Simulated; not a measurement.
## Geometry relaxation, with input and output: W15S28 (charge +1) (part 1 of 5)

W15S28 (defect cell, 43 atoms in the cell, total charge +1), computed with DFT PBE+D3(BJ), scalar-relativistic, plane waves, PAW, spin-polarised.

The structure derives from a Materials Project entry. It belongs to a series of runs on one base structure; here: W interstitial, charge +1, atoms relaxed at the host's cell.

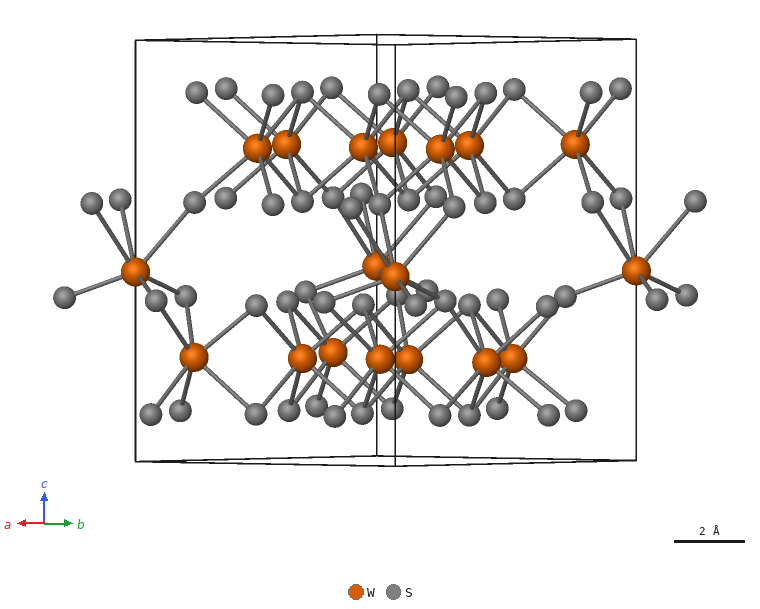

Figure 1. The structure as given in the input (ball-and-stick view of the cell of the calculation, seen at an oblique angle; bonded neighbours outside the cell are drawn too). An atom can appear more than once, as a periodic image. Near neighbours in the periodic cell (some may lie outside the picture): W has 6 S at 2.23 to 2.68 Å; S has 3 W at 2.39 to 2.45 Å; S has 4 W at 2.23 to 2.68 Å.

**Key numbers**

```csv
quantity,value
outcome,converged
electrons treated,377
free energy,−181089.4937 eV
Fermi energy,13.156 eV
gap on the k-point mesh,none (metallic)
net moment of the cell,0.25 μB
integrated absolute moment,0.27 μB
final volume,732.47 Å³
largest force (length of the vector) at the end,0.021 eV/Å
hardware,"4 threads of Arm Neoverse V2, 24 GiB of memory available, shared host"
wall time,6.5 min (CPU time 26 min)
peak memory,3.6 GiB
```

**Notes**

The cell is charged and computed with a neutralising background, so its energy and pressure depend on the cell and aren't those of a real crystal. Spin–orbit coupling is left out, which matters for W.

**Input**
```yaml
crystal:
  lattice:
    - [-1.5770698836, -8.1946954965, 0.0]
    - [7.885349418, 2.7315651655, 0.0]
    - [0.0, 0.0, 12.1450302921]
  atoms:
    - { symbol: W, position: [0.4763871983, 0.0953225132, 0.7465520142] }
    - { symbol: W, position: [0.6189353149, 0.5236128017, 0.7465520142] }
    - { symbol: W, position: [0.1911050542, 0.2387953854, 0.7485942532] }
    - { symbol: W, position: [0.7612046146, 0.9523096688, 0.7485942532] }
    - { symbol: W, position: [0.3333333333, 0.6666666667, 0.7484314079] }
    - { symbol: W, position: [0.9046774868, 0.3810646851, 0.7465520142] }
    - { symbol: W, position: [0.0476903312, 0.8088949458, 0.7485942532] }
    - { symbol: W, position: [0.6666666667, 0.3333333333, 0.2437352979] }
    - { symbol: W, position: [0.8156158964, 0.7714407029, 0.2489314249], spin: 0.143 }
    - { symbol: W, position: [0.3871606411, 0.4823888342, 0.2388956683] }
    - { symbol: W, position: [0.9558248065, 0.1843841036, 0.2489314249], spin: 0.143 }
    - { symbol: W, position: [0.5176111658, 0.9047718069, 0.2388956683] }
    - { symbol: W, position: [0.0952281931, 0.6128393589, 0.2388956683] }
    - { symbol: W, position: [0.2285592971, 0.0441751935, 0.2489314249], spin: 0.143 }
    - { symbol: S, position: [0.4711599257, 0.0997761177, 0.1150665117] }
    - { symbol: S, position: [0.6286161921, 0.5288400743, 0.1150665117] }
    - { symbol: S, position: [0.1893884505, 0.2353281983, 0.1168386698] }
    - { symbol: S, position: [0.7646718017, 0.9540602522, 0.1168386698] }
    - { symbol: S, position: [0.3333333333, 0.6666666667, 0.1084301972] }
    - { symbol: S, position: [0.9002238823, 0.3713838079, 0.1150665117] }
    - { symbol: S, position: [0.0459397478, 0.8106115495, 0.1168386698] }
    - { symbol: S, position: [0.6666666667, 0.3333333333, 0.6162954462] }
    - { symbol: S, position: [0.8153586687, 0.7691906202, 0.6164545859] }
    - { symbol: S, position: [0.3811510678, 0.4772563192, 0.6178326023] }
    - { symbol: S, position: [0.9538319515, 0.1846413313, 0.6164545859] }
    - { symbol: S, position: [0.5227436808, 0.9038947486, 0.6178326023] }
    - { symbol: S, position: [0.0961052514, 0.6188489322, 0.6178326023] }
    - { symbol: S, position: [0.2308093798, 0.0461680485, 0.6164545859] }
    - { symbol: S, position: [0.472555097, 0.0956087939, 0.3731052243] }
    - { symbol: S, position: [0.6230536969, 0.527444903, 0.3731052243] }
    - { symbol: S, position: [0.213233018, 0.2778891629, 0.3876695852], spin: 0.143 }
    - { symbol: S, position: [0.7221108371, 0.9353438552, 0.3876695852], spin: 0.143 }
    - { symbol: S, position: [0.3333333333, 0.6666666667, 0.3698612767] }
    - { symbol: S, position: [0.9043912061, 0.3769463031, 0.3731052243] }
    - { symbol: S, position: [0.0646561448, 0.786766982, 0.3876695852], spin: 0.143 }
    - { symbol: S, position: [0.6666666667, 0.3333333333, 0.8760277088] }
    - { symbol: S, position: [0.8088469507, 0.7609146, 0.8772400783] }
    - { symbol: S, position: [0.3830046743, 0.4770344101, 0.8777463475] }
    - { symbol: S, position: [0.9520676493, 0.1911530493, 0.8772400783] }
    - { symbol: S, position: [0.5229655899, 0.9059702642, 0.8777463475] }
    - { symbol: S, position: [0.0940297358, 0.6169953257, 0.8777463475] }
    - { symbol: S, position: [0.2390854, 0.0479323507, 0.8772400783] }
    - { symbol: W, position: [0.0, 0.0, 0.450130076], spin: 0.143 }
  host:
    lattice:
      - [3.1541397672, 0.0, 0.0]
      - [-1.5770698836, 2.7315651655, 0.0]
      - [0.0, 0.0, 12.1450302921]
    atoms:
      - { symbol: W, position: [0.3333333333, 0.6666666667, 0.7501964938] }
      - { symbol: W, position: [0.6666666667, 0.3333333333, 0.2498035062] }
      - { symbol: S, position: [0.3333333333, 0.6666666667, 0.1201425056] }
      - { symbol: S, position: [0.6666666667, 0.3333333333, 0.6205429627] }
      - { symbol: S, position: [0.3333333333, 0.6666666667, 0.3794570373] }
      - { symbol: S, position: [0.6666666667, 0.3333333333, 0.8798574944] }
total_charge: 1
basis:
  ecutwfc: 420
  xc_grid: 2
kpoints:
  mp_grid: { grid: [2, 2, 2], shift: [0.0, 0.0, 0.0] }
hamiltonian:
  xc: pbe
  dispersion: d3bj
scf:
  occupations: { method: gaussian, width: 0.01 }
output:
  forces: true
  stress: false
  eigenvalues: true
  populations: true
  charged_corrections:
    defect_position: [0.0, 0.0, 0.30769231]
    epsilon: [[14.1706, 0.0, 0.0], [0.0, 14.1706, 0.0], [0.0, 0.0, 6.6521]]
  write_density: true
  write_potential: true
  elf: true
  volumetric_format: npy
magnetization:
  spin_polarized: true
relax:
  adjacent_minimum: "off"
  f_tol: 0.025
  max_steps: 45
```

Run as:
```bash
dft run input.yaml --threads 4 --pin off --max-ram 10240MiB --backend cpu --events-out ev --progress --plain --runs-dir out
```

**Log**
```
Engine: dft, aarch64-unknown-linux-gnu
Pseudopotentials: kind: paw
Pseudopotential: W, paw, valence charge 14, recommended cutoff 420 eV (normal), W.paw
Pseudopotential: S, paw, valence charge 6, recommended cutoff 420 eV (normal), S.paw
Functional definition: PBE
  parameter kappa = 0.804
  parameter beta = 0.06672455060314922
  exchange = pbe_x(kappa = kappa, mu = beta*pi^2/3)
  correlation = pbe_c(beta = beta)
Crystal: 43 atoms, lattice volume = 732.469 Å³
Basis set: ecut = 420 eV, 14321 PW (Γ), exchange–correlation on 120×120×180 points (8 copies of the dense FFT grid, shifted against one another)
Bands: 233, of which v1, the nominal top of the filled ones, is band 189 counted from 1 (188 counted from 0)
Symmetry: 3 space group operations
Space group: P3 (ITA 143), of the structure as read, at distance tolerance 9.0e-5 Å
Magnetic group: BNS 143.1 (UNI 1231), of the structure as read, at distance tolerance 9.0e-5 Å
k-points: 4 of 8
Non-local potential: W, projectors of the file, l = 0: 3, l = 1: 2, l = 2: 2, l = 3: 1
Non-local potential: S, projectors of the file, l = 0: 2, l = 1: 2, l = 2: 2
PAW form: soft (Blöchl's): semilocal exchange-correlation on the pseudo side does not see the compensation charge
PAW one-centre angular grid: W, 590 points (default); XC on 64 Gauss nodes
PAW one-centre angular grid: S, 110 points (default); XC on 64 Gauss nodes
Initial density: superposition of atomic densities (chi_scale 0.1, normalization cell)
Starting moments: Σ|m| = 1.001 μB on 7 of 43 sites
Initial wavefunctions: pseudopotential atomic-orbital guess
Functional: x = pbe(κ = 0.804, μ = 0.2195149727645171), c = pbe(β = 0.06672455060314922)
SCF iter   1: F=—  HF=-181093.022273 eV  |F-HF|=—  |Δ(HF+E_count)|=         —  Δρ=2.26e-2 (↑2.26e-2 ↓2.25e-2)  dr2=1.87e1  dr2_m=1.24e-2  M=0.879 μB ∫|m|=0.915 μB  β_m=0.30  ethr=3.10e-3  ⟨swp⟩=6.0  Hψ=7499  notcnv=0  defer=39
Mixer restart at iter 1: flushing history
preconditioner: auto → Kerker (q_TF=auto, 2.442 Å⁻¹)  [metal: Δε(μ)=0.006 eV  Ē_g=8.588 eV  σ=0.010 eV  W_gap=0.32  n_scr=182 (ndim 8)  ℏωp=22.0 eV  f_vac=0.000  D(μ)=39.54/eV (n_scr^D=378)]
spin=Collinear: Kerker preconditioning applied to the charge; magnetization (m = ρ↑ − ρ↓) channel mixes plain (no charge-response kernel on spin).
SCF iter   2: F=—  HF=-181091.163827 eV  |F-HF|=—  |Δ(HF+E_count)|=    1.86e0  Δρ=1.65e-2 (↑1.65e-2 ↓1.65e-2)  dr2=1.13e1  dr2_m=7.59e-3  M=0.888 μB ∫|m|=0.921 μB  β_m=0.65  ethr=3.10e-3  ⟨swp⟩=2.0  Hψ=2178  notcnv=0  defer=307
SCF iter   3: F=—  HF=-181089.572264 eV  |F-HF|=—  |Δ(HF+E_count)|=    1.59e0  Δρ=3.99e-3 (↑3.99e-3 ↓3.92e-3)  dr2=1.53e0  dr2_m=1.43e-3  M=0.999 μB ∫|m|=1.032 μB  β_m=0.78  ethr=3.00e-3  ⟨swp⟩=2.0  Hψ=2714  notcnv=0  defer=310
SCF iter   4: F=—  HF=-181089.376527 eV  |F-HF|=—  |Δ(HF+E_count)|=   1.96e-1  Δρ=1.61e-3 (↑1.61e-3 ↓1.55e-3)  dr2=3.56e-1  dr2_m=2.78e-4  M=1.000 μB ∫|m|=1.053 μB  β_m=0.89  ethr=4.05e-4  ⟨swp⟩=2.4  Hψ=2545  notcnv=0  defer=306
SCF iter   5: F=—  HF=-181089.382666 eV  |F-HF|=—  |Δ(HF+E_count)|=   6.14e-3  Δρ=8.85e-4 (↑8.10e-4 ↓8.85e-4)  dr2=5.39e-2  dr2_m=1.81e-4  M=1.000 μB ∫|m|=1.058 μB  β_m=0.95  ethr=9.43e-5  ⟨swp⟩=2.0  Hψ=2455  notcnv=0  defer=306
SCF iter   6: F=—  HF=-181089.390997 eV  |F-HF|=—  |Δ(HF+E_count)|=         —  Δρ=4.84e-4 (↑4.84e-4 ↓4.84e-4)  dr2=1.91e-2  dr2_m=3.48e-5  M=1.000 μB ∫|m|=1.058 μB  β_m=0.95  ethr=1.43e-5  ⟨swp⟩=3.0  Hψ=2775  notcnv=0  defer=306
SCF iter   7: F=—  HF=-181089.393473 eV  |F-HF|=—  |Δ(HF+E_count)|=   2.48e-3  Δρ=3.12e-4 (↑3.12e-4 ↓3.12e-4)  dr2=8.30e-3  dr2_m=1.27e-6  M=1.000 μB ∫|m|=1.058 μB  β_m=0.86  ethr=5.08e-6  ⟨swp⟩=2.0  Hψ=2672  notcnv=0  defer=306
SCF iter   8: F=—  HF=-181089.393307 eV  |F-HF|=—  |Δ(HF+E_count)|=   1.66e-4  Δρ=1.08e-4 (↑1.08e-4 ↓1.08e-4)  dr2=1.52e-3  dr2_m=7.90e-7  M=1.000 μB ∫|m|=1.058 μB  β_m=0.93  ethr=2.20e-6  ⟨swp⟩=2.0  Hψ=2436  notcnv=0  defer=306
SCF iter   9: F=—  HF=-181089.393452 eV  |F-HF|=—  |Δ(HF+E_count)|=   1.45e-4  Δρ=5.35e-5 (↑5.33e-5 ↓5.35e-5)  dr2=6.85e-4  dr2_m=5.87e-8  M=1.000 μB ∫|m|=1.058 μB  β_m=0.89  ethr=4.03e-7  ⟨swp⟩=2.0  Hψ=2666  notcnv=0  defer=306
SCF iter  10: F=—  HF=-181089.393428 eV  |F-HF|=—  |Δ(HF+E_count)|=   2.41e-5  Δρ=2.63e-5 (↑2.48e-5 ↓2.63e-5)  dr2=2.13e-4  dr2_m=6.96e-8  M=1.000 μB ∫|m|=1.058 μB  β_m=0.94  ethr=1.82e-7  ⟨swp⟩=2.0  Hψ=1928  notcnv=0  defer=306
SCF iter  11: F=—  HF=-181089.393399 eV  |F-HF|=—  |Δ(HF+E_count)|=   2.97e-5  Δρ=2.17e-5 (↑2.17e-5 ↓2.15e-5)  dr2=7.45e-5  dr2_m=1.43e-8  M=1.000 μB ∫|m|=1.058 μB  β_m=0.91  ethr=5.64e-8  ⟨swp⟩=2.0  Hψ=2533  notcnv=0  defer=306
SCF iter  12: F=—  HF=-181089.393400 eV  |F-HF|=—  |Δ(HF+E_count)|=   1.45e-6  Δρ=1.30e-5 (↑1.25e-5 ↓1.30e-5)  dr2=2.04e-5  dr2_m=6.01e-9  M=1.000 μB ∫|m|=1.058 μB  β_m=0.95  ethr=1.98e-8  ⟨swp⟩=2.0  Hψ=2302  notcnv=0  defer=306
SCF iter  13: F=-181089.393399 eV  HF=-181089.393403 eV  |F-HF|=3.62e-6  |Δ(HF+E_count)|=   2.52e-6  Δρ=8.68e-6 (↑8.68e-6 ↓8.35e-6)  dr2=5.35e-6  dr2_m=3.68e-9  M=1.000 μB ∫|m|=1.058 μB  ethr=4.14e-9  ⟨swp⟩=15.5  Hψ=16765  notcnv=0
SCF 1 converged in 13 iterations: F = -181089.393399 eV  dr2 = 5.35e-6
  greatest PAW one-centre occupation: 1.000 electrons in one spin orbital (limit 2), on the W atom at site 7 (counted from 0), in its partial waves of l = 0
relax step   1: F+E_penalty+E_count = -181089.39339890 eV  Δ(F+E_penalty+E_count) = +0.000e0 eV  max|allowed force component| = 5.642e-1 eV/Å  Δτ_max = 0.0000 Å  (13 SCF iters, dr2 threshold 1.56e-5 eV, accepted)
Initial density: handed on by an earlier stage of this run
Starting moments: Σ|m| = 1.001 μB on 7 of 43 sites; this step starts from the density that it was given
Initial wavefunctions: those handed on with the density
iter 1 solved again at ethr=6.12e-5 eV; its pass at ethr=3.10e-3 eV (dr2=2.31e-1 eV) is discarded
SCF iter   1: F=—  HF=-181089.437748 eV  |F-HF|=—  |Δ(HF+E_count)|=         —  Δρ=2.69e-3 (↑2.69e-3 ↓2.61e-3)  dr2=2.36e-1  dr2_m=5.72e-4  M=0.996 μB ∫|m|=1.052 μB  β_m=0.30  ethr=6.12e-5  ⟨swp⟩=2.0  Hψ=6071  notcnv=0  defer=300
preconditioner: auto → Resta (q_TF=auto, 2.442 Å⁻¹)  ε∞=7.9  [insulator: Δε(μ)=0.035 eV  Ē_g=8.356 eV  σ=0.010 eV  W_gap=0.99  n_scr=182 (ndim 8)  ℏωp=22.0 eV  f_vac=0.010  D(μ)=1.72/eV (n_scr^D=2)  ε∞_Penn≈7.9]
spin=Collinear: Resta preconditioning applied to the charge; magnetization (m = ρ↑ − ρ↓) channel mixes plain (no charge-response kernel on spin).
SCF iter   2: F=—  HF=-181089.424709 eV  |F-HF|=—  |Δ(HF+E_count)|=   1.30e-2  Δρ=1.88e-3 (↑1.88e-3 ↓1.81e-3)  dr2=7.64e-2  dr2_m=3.17e-4  M=0.996 μB ∫|m|=1.051 μB  β_m=0.55  ethr=6.12e-5  ⟨swp⟩=1.6  Hψ=1879  notcnv=0  defer=300
SCF iter   3: F=—  HF=-181089.419987 eV  |F-HF|=—  |Δ(HF+E_count)|=   4.72e-3  Δρ=5.39e-4 (↑5.39e-4 ↓5.05e-4)  dr2=5.73e-3  dr2_m=3.75e-5  M=0.996 μB ∫|m|=1.051 μB  β_m=0.68  ethr=2.03e-5  ⟨swp⟩=3.0  Hψ=2439  notcnv=0  defer=300
SCF iter   4: F=—  HF=-181089.419447 eV  |F-HF|=—  |Δ(HF+E_count)|=   5.40e-4  Δρ=1.27e-4 (↑1.27e-4 ↓1.16e-4)  dr2=7.95e-4  dr2_m=3.15e-6  M=0.996 μB ∫|m|=1.051 μB  β_m=0.66  ethr=1.52e-6  ⟨swp⟩=2.1  Hψ=2896  notcnv=0  defer=300
SCF iter   5: F=—  HF=-181089.419663 eV  |F-HF|=—  |Δ(HF+E_count)|=   2.16e-4  Δρ=6.46e-5 (↑6.12e-5 ↓6.46e-5)  dr2=2.37e-4  dr2_m=1.17e-6  M=0.996 μB ∫|m|=1.051 μB  β_m=0.77  ethr=2.11e-7  ⟨swp⟩=2.0  Hψ=2412  notcnv=0  defer=300
SCF iter   6: F=—  HF=-181089.419975 eV  |F-HF|=—  |Δ(HF+E_count)|=   3.11e-4  Δρ=3.88e-5 (↑3.13e-5 ↓3.88e-5)  dr2=1.13e-4  dr2_m=4.00e-7  M=0.996 μB ∫|m|=1.051 μB  β_m=0.88  ethr=6.30e-8  ⟨swp⟩=2.0  Hψ=3262  notcnv=0  defer=300
SCF iter   7: F=—  HF=-181089.420051 eV  |F-HF|=—  |Δ(HF+E_count)|=   7.66e-5  Δρ=3.35e-5 (↑3.32e-5 ↓3.35e-5)  dr2=8.22e-5  dr2_m=8.72e-8  M=0.996 μB ∫|m|=1.050 μB  β_m=0.77  ethr=3.01e-8  ⟨swp⟩=2.8  Hψ=2933  notcnv=0  defer=300
SCF iter   8: F=—  HF=-181089.420041 eV  |F-HF|=—  |Δ(HF+E_count)|=   1.05e-5  Δρ=9.05e-6 (↑9.05e-6 ↓8.97e-6)  dr2=4.72e-6  dr2_m=3.88e-8  M=0.996 μB ∫|m|=1.050 μB  β_m=0.89  ethr=2.18e-8  ⟨swp⟩=2.0  Hψ=2548  notcnv=0  defer=300
SCF iter   9: F=-181089.420039 eV  HF=-181089.420047 eV  |F-HF|=8.02e-6  |Δ(HF+E_count)|=   6.55e-6  Δρ=1.11e-5 (↑1.11e-5 ↓9.15e-6)  dr2=9.14e-6  dr2_m=1.47e-8  M=0.996 μB ∫|m|=1.050 μB  ethr=1.25e-9  ⟨swp⟩=15.0  Hψ=16444  notcnv=0
SCF 2 converged in 9 iterations: F = -181089.420039 eV  dr2 = 9.14e-6
[... from here on the iterations of each SCF are left out, up to the last one ...]
relax step   2: F+E_penalty+E_count = -181089.42003943 eV  Δ(F+E_penalty+E_count) = -2.664e-2 eV  max|allowed force component| = 1.407e-1 eV/Å  Δτ_max = 0.0548 Å  (9 SCF iters, dr2 threshold 1.99e-5 eV, accepted)
[... from here on the SCF iterations and repeated set-up lines of each step are left out, up to the last step ...]
SCF 3 converged in 10 iterations: F = -181089.445387 eV  dr2 = 8.97e-7
relax step   3: F+E_penalty+E_count = -181089.44538668 eV  Δ(F+E_penalty+E_count) = -2.535e-2 eV  max|allowed force component| = 1.157e-1 eV/Å  Δτ_max = 0.0263 Å  (10 SCF iters, dr2 threshold 1.24e-6 eV, accepted)
SCF 4 converged in 12 iterations: F = -181089.470264 eV  dr2 = 9.03e-8
relax step   4: F+E_penalty+E_count = -181089.47026409 eV  Δ(F+E_penalty+E_count) = -2.488e-2 eV  max|allowed force component| = 2.126e-1 eV/Å  Δτ_max = 0.0553 Å  (12 SCF iters, dr2 threshold 8.37e-7 eV, accepted)
SCF 5 converged in 6 iterations: F = -181089.482673 eV  dr2 = 1.82e-5
relax step   5: F+E_penalty+E_count = -181089.48267317 eV  Δ(F+E_penalty+E_count) = -1.241e-2 eV  max|allowed force component| = 1.288e-1 eV/Å  Δτ_max = 0.0185 Å  (6 SCF iters, dr2 threshold 3.06e-5 eV, accepted)
SCF 6 converged in 8 iterations: F = -181089.488970 eV  dr2 = 9.30e-7
relax step   6: F+E_penalty+E_count = -181089.48897019 eV  Δ(F+E_penalty+E_count) = -6.297e-3 eV  max|allowed force component| = 1.035e-1 eV/Å  Δτ_max = 0.0542 Å  (8 SCF iters, dr2 threshold 6.09e-6 eV, accepted)
SCF 7 converged in 7 iterations: F = -181089.492943 eV  dr2 = 2.02e-6
relax step   7: F+E_penalty+E_count = -181089.49294325 eV  Δ(F+E_penalty+E_count) = -3.973e-3 eV  max|allowed force component| = 7.007e-2 eV/Å  Δτ_max = 0.0193 Å  (7 SCF iters, dr2 threshold 3.93e-6 eV, accepted)
SCF 8 converged in 7 iterations: F = -181089.493726 eV  dr2 = 1.17e-6
relax step   8: F+E_penalty+E_count = -181089.49372609 eV  Δ(F+E_penalty+E_count) = -7.828e-4 eV  max|allowed force component| = 1.880e-2 eV/Å  Δτ_max = 0.0068 Å  (7 SCF iters, dr2 threshold 2.25e-6 eV, accepted)
iter 1 solved again at ethr=2.77e-11 eV; its pass at ethr=3.10e-3 eV (dr2=1.05e-7 eV) is discarded
SCF iter   1: F=—  HF=-181089.493727 eV  |F-HF|=—  |Δ(HF+E_count)|=         —  Δρ=1.28e-6 (↑1.28e-6 ↓8.60e-7)  dr2=1.04e-7  dr2_m=1.71e-9  M=0.250 μB ∫|m|=0.272 μB  β_m=0.65  ethr=2.77e-11  ⟨swp⟩=1.0  Hψ=4352  notcnv=0
preconditioner: auto → Resta (q_TF=auto, 2.442 Å⁻¹)  ε∞=7.9  [insulator: Δε(μ)=0.031 eV  Ē_g=8.348 eV  σ=0.010 eV  W_gap=0.67  n_scr=182 (ndim 8)  ℏωp=22.0 eV  f_vac=0.009  D(μ)=19.29/eV (n_scr^D=122)  ε∞_Penn≈7.9]
spin=Collinear: Resta preconditioning applied to the charge; magnetization (m = ρ↑ − ρ↓) channel mixes plain (no charge-response kernel on spin).
SCF iter   2: F=—  HF=-181089.493727 eV  |F-HF|=—  |Δ(HF+E_count)|=   5.11e-8  Δρ=9.51e-7 (↑9.51e-7 ↓4.95e-7)  dr2=3.43e-8  dr2_m=8.90e-10  M=0.250 μB ∫|m|=0.272 μB  β_m=0.65  ethr=2.75e-11  ⟨swp⟩=2.0  Hψ=2793  notcnv=0
SCF iter   3: F=-181089.493727 eV  HF=-181089.493727 eV  |F-HF|=8.96e-8  |Δ(HF+E_count)|=   2.77e-8  Δρ=1.25e-6 (↑1.25e-6 ↓9.12e-7)  dr2=9.91e-8  dr2_m=3.22e-10  M=0.250 μB ∫|m|=0.272 μB  ethr=9.10e-12  ⟨swp⟩=6.0  Hψ=10954  notcnv=0
SCF 9 converged in 3 iterations: F = -181089.493727 eV  dr2 = 9.91e-8
relax step   9: F+E_penalty+E_count = -181089.49372701 eV  Δ(F+E_penalty+E_count) = -9.148e-7 eV  max|allowed force component| = 1.879e-2 eV/Å  Δτ_max = 0.0000 Å  (3 SCF iters, accepted)
```

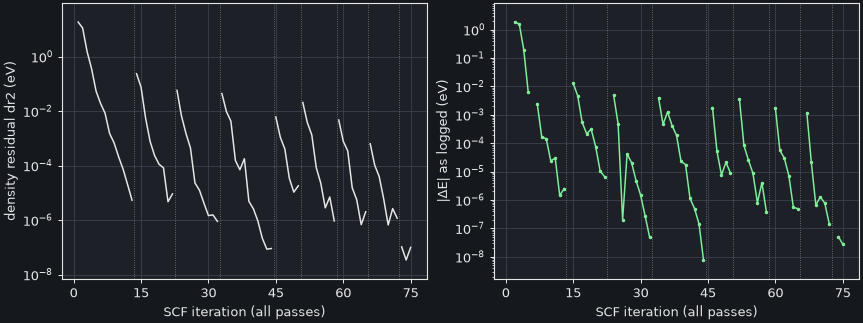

Figure 2. Convergence of the self-consistent field: density residual dr2 and size of the energy change against the SCF iteration. The dotted lines part the SCF passes of the relaxation: geometry steps, rejected trials and re-solves on a re-selected basis. The 9 passes take 3 to 13 iterations each, 75 in all.
